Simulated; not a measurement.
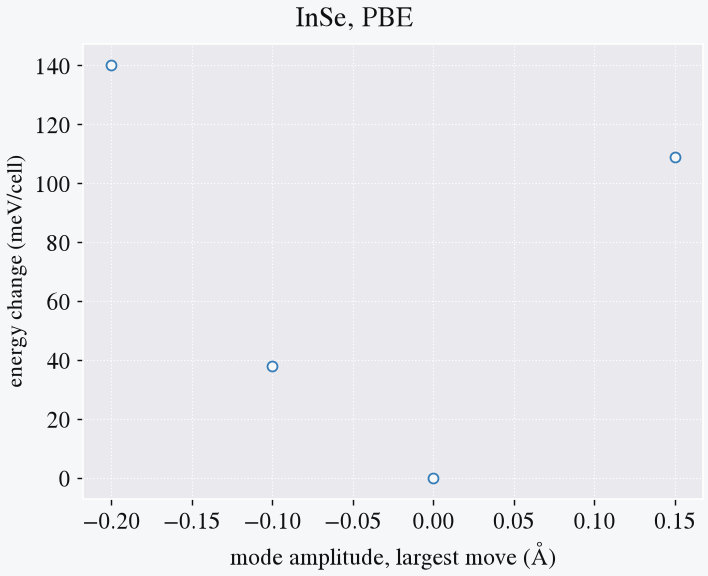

The picture above shows the energy change against mode amplitude for InSe, space group P6_3/mmc (No. 194).

Starting cell:
```
CELL_PARAMETERS angstrom
4.08963 0.00000 0.00000
-2.04481 3.54172 0.00000
0.00000 0.00000 18.40301
ATOMIC_POSITIONS crystal
In 0.33333 0.66667 0.17323
In 0.66667 0.33333 0.67323
In 0.33333 0.66667 0.32677
In 0.66667 0.33333 0.82677
Se 0.33333 0.66667 0.60417
Se 0.66667 0.33333 0.10417
Se 0.33333 0.66667 0.89583
Se 0.66667 0.33333 0.39583
```

Displacement pattern for amplitude 1 (x, y, z for each atom, in the order of the cell):
| atom | x | y | z |
| --- | --- | --- | --- |
| In1 | 0.00 | 0.00 | 0.00 |
| In2 | 0.00 | 0.00 | 0.55 |
| In3 | 0.00 | 0.00 | 0.00 |
| In4 | 0.00 | 0.00 | −0.55 |
| Se5 | 0.00 | 0.00 | 1.00 |
| Se6 | 0.00 | 0.00 | 0.00 |
| Se7 | 0.00 | 0.00 | −1.00 |
| Se8 | 0.00 | 0.00 | 0.00 |

Computed with an electronic-structure code: a normal mode of the cell frozen into a crystal at growing amplitude, by plane-wave density functional theory with PAW datasets, free energies less that of the undisturbed cell, pressure positive in compression; scalar-relativistic. Level: PBE, no spin polarisation.

wave cutoff 420 eV; k mesh 12×12×2; occupations Gaussian; smearing width 0.05 eV; k shift (0, 0, 0) (mesh steps); start relaxed.

From this curve and the settings, what does the calculation give for the force along the mode, pressure and gap on the k mesh at the same points?

The force along the mode falls from 1.29 eV/Å at mode amplitude −0.20 Å to −1.56 eV/Å at 0.15 Å, and changes sign near 0.00 Å. The pressure rises from −1.087 GPa at mode amplitude −0.20 Å to 1.144 GPa at 0.15 Å, and changes sign near 0.00 Å. The gap on the k mesh stays open and runs from 0.604 eV at mode amplitude −0.20 Å to 0.736 eV at 0.15 Å.

| mode amplitude, largest move (Å) | force along the mode (eV/Å) | pressure (GPa) | gap on the k mesh (eV) |
| --- | --- | --- | --- |
| −0.20 | 1.29 | −1.087 | 0.604 |
| −0.10 | 0.73 | −0.593 | 0.657 |
| 0.00 | 0.00 | 0.004 | 0.697 |
| 0.15 | −1.56 | 1.144 | 0.736 |

Cost: 4 of the runs behind this (PBE single point; inputs of 8 atoms) took 34 to 61 s of wall time each, on 2 threads of Intel Xeon at 2.5 GHz (Skylake/Cascade Lake). Launch command: `dft run input.yaml --threads 2 --pin off --max-ram 5120MiB --backend cpu --events-out ev --progress --plain --runs-dir out`. The hosts were shared, so the times are rough. The program was a development build.
